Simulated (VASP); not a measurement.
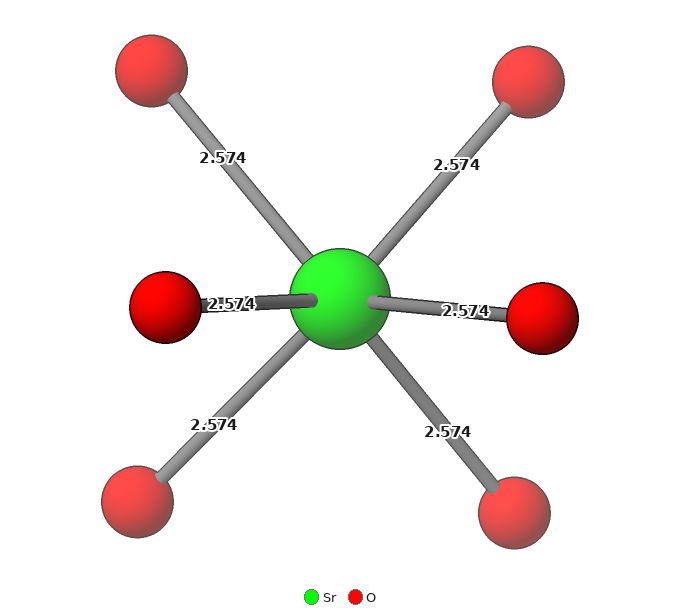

The surroundings of site Sr1 (at 0.667, 0.333, 0.750) in SrO (P6_3/mmc, No. 194), with bond lengths in Å.

The cell is taken from a cell listed in the Materials Project, as set up for an electronic-structure calculation.

```
CELL_PARAMETERS angstrom
3.55329 0.00000 0.00000
-1.77664 3.07724 0.00000
0.00000 0.00000 6.21730
ATOMIC_POSITIONS crystal
Sr 0.66667 0.33333 0.75000
Sr 0.33333 0.66667 0.25000
O 0.00000 0.00000 0.50000
O 0.00000 0.00000 0.00000
```

Bond valence s = exp((R0 − d)/b), R0 fitted to published crystal structures with b = 0.37 Å; R0 in Å: Sr2+–O 2.105.

### Calculate the bond-valence sum of Sr1 from the bonds drawn.

6 × 0.282 = 1.69 v.u., against a formal valence of 2: underbonded (bonds long for this ion) by 0.31.

### And over the whole structure?

```csv
site,"x, y, z",formal valence,bond-valence sum,difference
Sr1,"0.667, 0.333, 0.750",+2,1.70,-0.30
O1,"0.000, 0.000, 0.500",−2,1.70,-0.30
```

These sums include all anions within 5 Å. The global instability index (root mean square of the differences over all atoms) is 0.30 v.u.: above 0.2, which by the usual rule of thumb marks a strained structure, or a parameter that doesn't suit the bond. The cell was not relaxed for this table, and a volume that is off by a few per cent shifts all sums together.

Time and hardware: the PBE single point behind this (4 atoms in its input) needed 36 s of wall time on one MPI rank of AMD EPYC 9R45 (Zen 5). The command was `mpirun -np 1 vasp_std > vasp.out`. The host was shared with other jobs.
